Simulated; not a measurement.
Run report: SbO2, single-point calculation

The run: single-point calculation of SbO2 (12 atoms in the cell). Method and program: DFT LDA, scalar-relativistic, plane waves, PAW, no spin polarisation.

The structure derives from an entry of the Crystallography Open Database. Figures and captions count atoms from 1; the log counts them from 0 in places.

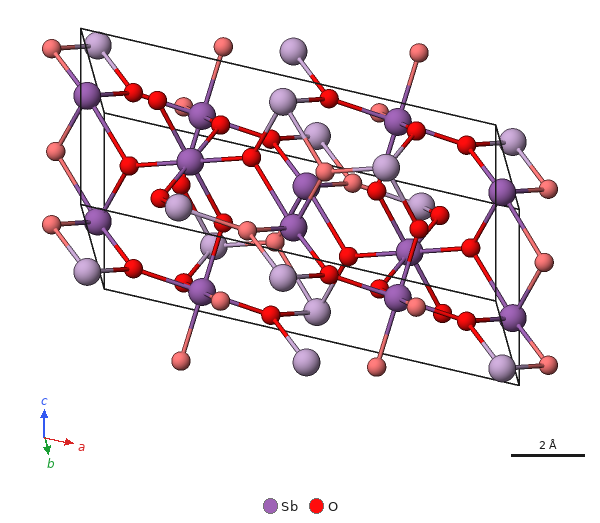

Fig. 1: The structure (ball-and-stick view of the cell 2 times as large as that of the calculation, set on its symmetry axes, seen at an oblique angle; neighbours outside the cell are drawn fainter). Near neighbours in the crystal (not all of them lie inside the picture): Sb has 6 O at 1.99 to 2.02 Å; Sb has 4 O at 2.03 to 2.30 Å; O has 2 Sb at 1.99 to 2.02 Å; O has 3 Sb at 2.01 to 2.30 Å.

## Input file
```yaml
crystal:
  lattice:
    - [6.0696933658, -2.4139249724, -0.2345903117]
    - [6.0696933658, 2.4139249724, -0.2345903117]
    - [-1.5677044991, 0.0, 5.3079188828]
  atoms:
    - { symbol: Sb, position: [0.0, 0.5, 0.5] }
    - { symbol: Sb, position: [0.5, 0.0, 0.0] }
    - { symbol: Sb, position: [0.7230605762, 0.2769394238, 0.75] }
    - { symbol: Sb, position: [0.2769394238, 0.7230605762, 0.25] }
    - { symbol: O, position: [0.1296698832, 0.2464925075, 0.1657783029] }
    - { symbol: O, position: [0.7535074925, 0.8703301168, 0.3342216971] }
    - { symbol: O, position: [0.8703301168, 0.7535074925, 0.8342216971] }
    - { symbol: O, position: [0.2464925075, 0.1296698832, 0.6657783029] }
    - { symbol: O, position: [0.6809516018, 0.5060604272, 0.4682999042] }
    - { symbol: O, position: [0.4939395728, 0.3190483982, 0.0317000958] }
    - { symbol: O, position: [0.3190483982, 0.4939395728, 0.5317000958] }
    - { symbol: O, position: [0.5060604272, 0.6809516018, 0.9682999042] }
basis:
  ecutwfc: 520.0
kpoints:
  mp_grid: { grid: [6, 6, 6] }
hamiltonian:
  xc: lda
scf:
  occupations: { method: gaussian, width: 0.05 }
output:
  forces: true
  stress: true
  eigenvalues: true
  write_density: true
  write_potential: true
  elf: true
  volumetric_format: npy
```

Run on 4 threads of Intel Xeon @ 2.50GHz (Skylake/Cascade Lake), 16 GiB of memory available, shared host.

Launch command:
```bash
dft run input.yaml --threads 4 --pin off --max-ram 8192MiB --backend cpu --events-out ev --progress --plain --runs-dir out
```

## Log
```
Engine: dft, x86_64-unknown-linux-gnu
Pseudopotentials: kind: paw
Pseudopotential: Sb, paw, valence charge 15, recommended cutoff 420 eV (normal), Sb.paw
Pseudopotential: O, paw, valence charge 6, recommended cutoff 420 eV (normal), O.paw
Functional definition: SPW92
  exchange = slater_x
  correlation = pw_c
Crystal: 12 atoms, lattice volume = 153.765 Å³
Basis set: ecut = 520 eV, 4153 PW (Γ)
Bands: 66, of which v1, the nominal top of the filled ones, is band 54 counted from 1 (53 counted from 0)
Symmetry: 4 space group operations
Space group: C2/c (ITA 15), of the structure as read, at distance tolerance 5.4e-5 Å
k-points: 68 of 216
Non-local potential: Sb, projectors of the file, l = 0: 2, l = 1: 2, l = 2: 2, l = 3: 2
Non-local potential: O, projectors of the file, l = 0: 2, l = 1: 2, l = 2: 1
PAW form: soft (Blöchl's): semilocal exchange-correlation on the pseudo side does not see the compensation charge
PAW frozen core: Sb, regenerated for the run's functional, and the local potential with it (the file was generated under x = pbe(κ = 0.804, μ = 0.2195149727645171), c = pbe(β = 0.06672455060314922))
PAW frozen core: O, regenerated for the run's functional, and the local potential with it (the file was generated under x = pbe(κ = 0.804, μ = 0.2195149727645171), c = pbe(β = 0.06672455060314922))
PAW one-centre angular grid: Sb, 590 points (default); XC on 64 Gauss nodes
PAW one-centre angular grid: O, 110 points (default); XC on 64 Gauss nodes
Initial density: superposition of atomic densities (neutral atoms: chi_scale 0, normalization atom), corrected by the library's trained network
Initial wavefunctions: pseudopotential atomic-orbital guess
Functional: x = slater, c = lda
SCF iter   1: F=—  HF=-29781.907331 eV  |F-HF|=—  |Δ(HF+E_count)|=         —  Δρ=1.78e-2  dr2=4.17e-1  ethr=1.77e-3  ⟨swp⟩=5.9  Hψ=18381  notcnv=0  defer=57
preconditioner: auto → Resta (q_TF=auto, 2.572 Å⁻¹)  ε∞=3.2  [insulator: Δε(μ)=2.172 eV  Ē_g=20.905 eV  σ=0.050 eV  W_gap=1.00  n_scr=36 (ndim 8)  ℏωp=31.1 eV  f_vac=0.010  D(μ)=0.00/eV (n_scr^D=0)  ε∞_Penn≈3.2]
SCF iter   2: F=—  HF=-29781.796903 eV  |F-HF|=—  |Δ(HF+E_count)|=   1.10e-1  Δρ=5.18e-3  dr2=1.39e-2  ethr=3.86e-4  ⟨swp⟩=2.0  Hψ=6988  notcnv=0  defer=332
SCF iter   3: F=—  HF=-29781.792538 eV  |F-HF|=—  |Δ(HF+E_count)|=   4.37e-3  Δρ=2.19e-3  dr2=3.33e-3  ethr=1.29e-5  ⟨swp⟩=2.2  Hψ=8010  notcnv=0  defer=332
SCF iter   4: F=—  HF=-29781.791537 eV  |F-HF|=—  |Δ(HF+E_count)|=   1.00e-3  Δρ=8.39e-4  dr2=6.26e-4  ethr=3.08e-6  ⟨swp⟩=1.0  Hψ=4156  notcnv=0  defer=332
SCF iter   5: F=—  HF=-29781.791333 eV  |F-HF|=—  |Δ(HF+E_count)|=   2.04e-4  Δρ=1.49e-4  dr2=2.63e-5  ethr=5.80e-7  ⟨swp⟩=2.0  Hψ=7828  notcnv=0  defer=332
SCF iter   6: F=—  HF=-29781.791300 eV  |F-HF|=—  |Δ(HF+E_count)|=   3.24e-5  Δρ=1.83e-5  dr2=4.33e-7  ethr=2.43e-8  ⟨swp⟩=2.5  Hψ=7996  notcnv=0  defer=332
SCF iter   7: F=-29781.791300 eV  HF=-29781.791300 eV  |F-HF|=1.54e-8  |Δ(HF+E_count)|=   2.13e-8  Δρ=4.17e-6  dr2=2.62e-8  ethr=9.26e-11  ⟨swp⟩=15.5  Hψ=33352  notcnv=0
SCF 1 converged in 7 iterations: F = -29781.791300 eV  dr2 = 2.62e-8
  greatest PAW one-centre occupation: 0.999 electrons in one spin orbital (limit 2), on the Sb atom at site 0 (counted from 0), in its partial waves of l = 2
SCF converged after 7 iterations
Free energy (F): -29781.791300 eV
Harris-Foulkes:  -29781.791300 eV  (|F-HF|=1.54e-8)
Internal energy: -29781.791300 eV  (E = F + TS)
E sigma→0 (E₀):  -29781.791300 eV
Fermi energy:    10.098273 eV
--- Per-component energies (eV) ---
  E_band       = -618.122205
  E_kinetic    = 2228.087419
  E_local      = -8481.734973  (includes V_loc(G=0)·N_el)
  E_nonlocal   = 1885.126347
  E_hartree    = 3593.468531
  E_xc         = -1128.643944
  E_vxc        = -1132.330655  (∫ρ·V_xc dr)
  E_paw        = -18900.992235  (= ΣΔE_a)
  E_vpaw       = -2304.216318  (= ΣTr[D̂ρ^β])
  E_aug_tail   = 0.006019  (compensation charges beyond the density's cutoff)
  E_ewald      = -8980.119130
  E_core_change = 3.010666  (= ΣΔE_core)
  E_smearing   = -0.000000  (= −TS)
  E_closure    = -0.000000  (closes the sum)
  Σ components = -29781.791300   (vs F -29781.791300, Δ=0.00e0)
--- Forces (eV/Å), atoms counted from 1 ---
  atom   1  Sb     0.00000000     0.00000000    -0.00000000
  atom   2  Sb    -0.00000000     0.00000000    -0.00000000
  atom   3  Sb    -0.00000000     0.35364801     0.00000000
  atom   4  Sb     0.00000000    -0.35364801    -0.00000000
  atom   5  O      0.00943872    -0.14160486    -0.05132541
  atom   6  O     -0.00943872    -0.14160486     0.05132541
  atom   7  O     -0.00943872     0.14160486     0.05132541
  atom   8  O      0.00943872     0.14160486    -0.05132541
  atom   9  O      0.02308726    -0.20490448     0.09293657
  atom  10  O     -0.02308726    -0.20490448    -0.09293657
  atom  11  O     -0.02308726     0.20490448    -0.09293657
  atom  12  O      0.02308726     0.20490448     0.09293657
  max |Σ_I F_I| component: 5.55e-17 eV/Å
--- Stress (GPa, compression-positive) ---
       -7.980097       0.000000       6.379678
        0.000000      -3.542381      -0.000000
        6.379679      -0.000000      -8.192931
  P = ⅓ Tr σ = -6.5718 GPa (-65.718 kbar)
--- Band table (eV; the first three rows and the last of 68) ---
  k-point 0: bands = ["-19.7585", "-19.7447", "-19.6970", "-19.6135", "-19.5367", "-19.5353", "-19.5092", "-19.4895", "-19.4682", "-19.4515", "-19.1014", "-19.0632", "-19.0573", "-19.0563", "-19.0457", "-19.0281", "-18.9738", "-18.9486", "-18.9247", "-18.9099", "-10.4574", "-8.3743", "-8.3117", "-8.2975", "-8.1677", "-7.8676", "-7.7977", "-6.6357", "-1.2726", "0.1113", "0.4839", "2.7875", "3.2035", "3.6559", "4.4402", "4.6848", "4.9889", "5.0728", "5.5016", "5.6388", "5.7249", "6.1719", "6.6119", "6.7556", "6.7756", "7.2027", "7.3364", "7.3787", "7.7874", "7.9388", "7.9439", "8.1600", "8.7627", "8.8170", "11.4519", "12.9773", "13.0883", "14.4064", "14.4256", "15.0629", "15.1798", "15.5422", "16.9503", "17.1434", "17.7105", "17.7267"]
  k-point 1: bands = ["-19.7487", "-19.7414", "-19.6999", "-19.6224", "-19.5362", "-19.5350", "-19.5086", "-19.4920", "-19.4674", "-19.4529", "-19.0999", "-19.0651", "-19.0600", "-19.0564", "-19.0415", "-19.0252", "-18.9739", "-18.9521", "-18.9239", "-18.9110", "-10.3700", "-8.6739", "-8.4222", "-8.2833", "-8.0508", "-7.7926", "-7.6259", "-6.7422", "-1.2119", "0.3236", "0.3710", "3.0089", "3.2452", "3.7322", "4.2526", "4.4053", "4.8683", "5.1371", "5.1414", "5.7547", "6.1074", "6.1228", "6.5337", "6.7337", "6.8526", "7.0693", "7.3143", "7.4000", "7.6129", "7.8007", "8.1872", "8.1941", "8.7295", "8.9165", "11.4151", "12.9216", "13.2173", "14.2861", "14.4742", "15.2985", "15.3191", "15.3742", "17.0167", "17.1841", "17.6942", "17.9134"]
  k-point 2: bands = ["-19.7327", "-19.7230", "-19.7069", "-19.6478", "-19.5352", "-19.5345", "-19.5068", "-19.4976", "-19.4649", "-19.4566", "-19.0947", "-19.0749", "-19.0599", "-19.0572", "-19.0317", "-19.0215", "-18.9732", "-18.9606", "-18.9215", "-18.9140", "-10.1143", "-9.2063", "-8.4526", "-8.3511", "-7.8150", "-7.6048", "-7.5055", "-7.0148", "-0.9778", "-0.0798", "1.0404", "2.9016", "3.6117", "3.8405", "3.9370", "4.3381", "4.7337", "4.9068", "4.9952", "5.8183", "5.9697", "5.9815", "6.2650", "6.8303", "6.8729", "7.1566", "7.3981", "7.4928", "7.5873", "7.6947", "8.2171", "8.3276", "8.6728", "8.8910", "11.5646", "12.5757", "13.6957", "14.0940", "14.3947", "14.8464", "15.8054", "16.0196", "17.1462", "17.3121", "17.6373", "18.2622"]
  k-point 67: bands = ["-19.7224", "-19.7224", "-19.6835", "-19.6835", "-19.5345", "-19.5345", "-19.5031", "-19.5031", "-19.4610", "-19.4610", "-19.0833", "-19.0833", "-19.0583", "-19.0583", "-19.0243", "-19.0243", "-18.9687", "-18.9687", "-18.9178", "-18.9178", "-9.5519", "-9.5519", "-8.8428", "-8.8428", "-7.3798", "-7.3798", "-7.2830", "-7.2830", "0.1588", "0.1588", "1.0133", "1.0133", "3.4967", "3.4967", "4.3047", "4.3047", "4.7193", "4.7193", "5.4217", "5.4217", "6.2794", "6.2794", "6.7100", "6.7100", "6.9803", "6.9803", "7.4051", "7.4051", "7.6869", "7.6869", "8.1502", "8.1502", "8.6595", "8.6595", "13.1065", "13.1065", "13.7836", "13.7836", "14.2006", "14.2006", "15.3812", "15.3812", "17.5592", "17.5592", "18.3250", "18.3250"]
```

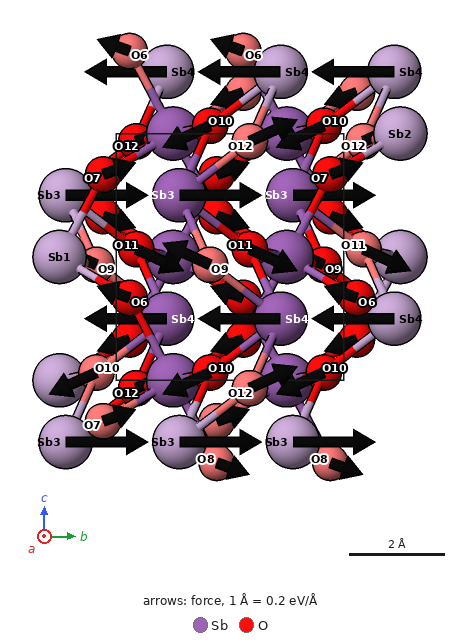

Fig. 2: Forces on the atoms as black arrows (ball-and-stick view of the cell 2 times as large as that of the calculation, set on its symmetry axes, along the a axis; neighbours outside the cell are drawn fainter; atoms are numbered from 1 in the order of the input). The largest act on Sb3, Sb4 (0.35 eV/Å); O9, O10, O11, O12 (0.23 eV/Å); O5, O6, O7, O8 (0.15 eV/Å). The geometry is not a stationary point of this energy.

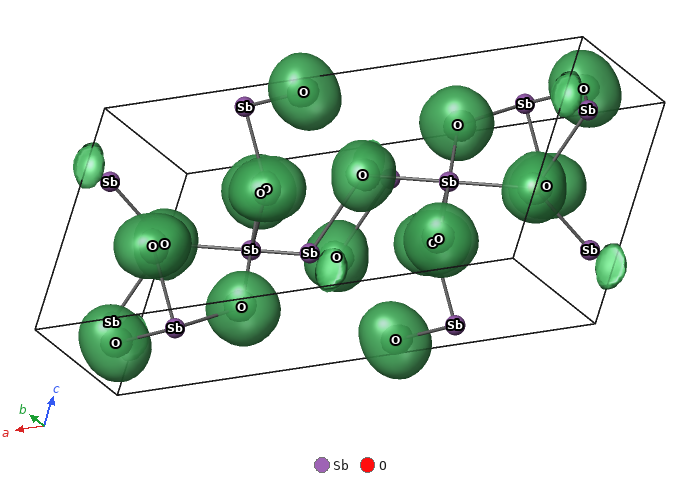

Fig. 3: Isosurface of the electron localisation function at 0.7 (green), seen at an oblique angle. Core shells and regions of very low density are left out. Sticks mark near contacts. The outline is the cell set on symmetry axes. Values along the shortest contacts: Sb–O (1.99 Å): the ELF is about 0.30 at the midpoint. Sb–O (2.03 Å): the ELF is about 0.30 at the midpoint. The fields are those of the smooth PAW valence density.

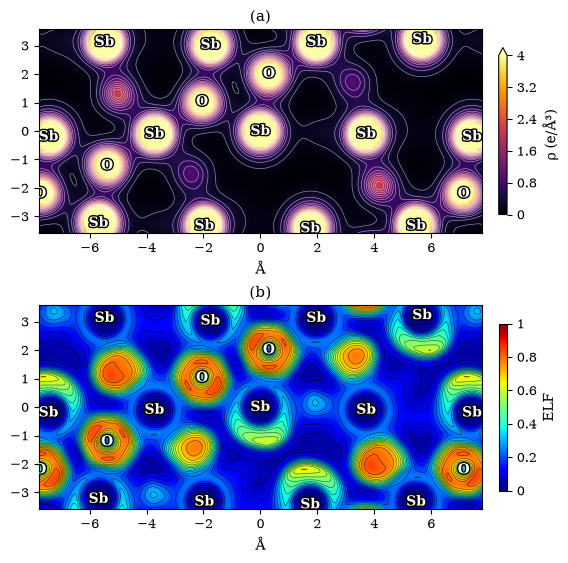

Fig. 4: (a) valence charge density (pseudo); (b) ELF on the (111) plane of the conventional cell. The section cuts through Sb and O sites. Sb–O (2.01 Å): the density is about 0.77 e/Å³ at the midpoint; the ELF is about 0.30 at the midpoint. Sb–O (2.03 Å): ρ at the midpoint is about 0.74 e/Å³; the ELF is about 0.30 at the midpoint. Sb–O (2.30 Å): ρ is about 0.43 e/Å³ halfway; the ELF peaks at about 0.85 in the valence shell of O, 0.6 Å from its nucleus, and drops to about 0.20 between the two atoms. Away from the nuclei the density in this plane falls to 0.05 e/Å³ at its lowest.

## Summary

- outcome: converged
- space group (tolerance 0.01 Å): C2/c (15)
- electrons treated: 108
- free energy: −29781.7913 eV
- Fermi energy: 10.098 eV
- gap on the k-point mesh: 2.22 eV
- pressure: −6.57 GPa
- largest force (length of the vector): 0.354 eV/Å
- wall time: 14 s (CPU time 56 s)
- peak memory: 1.1 GiB
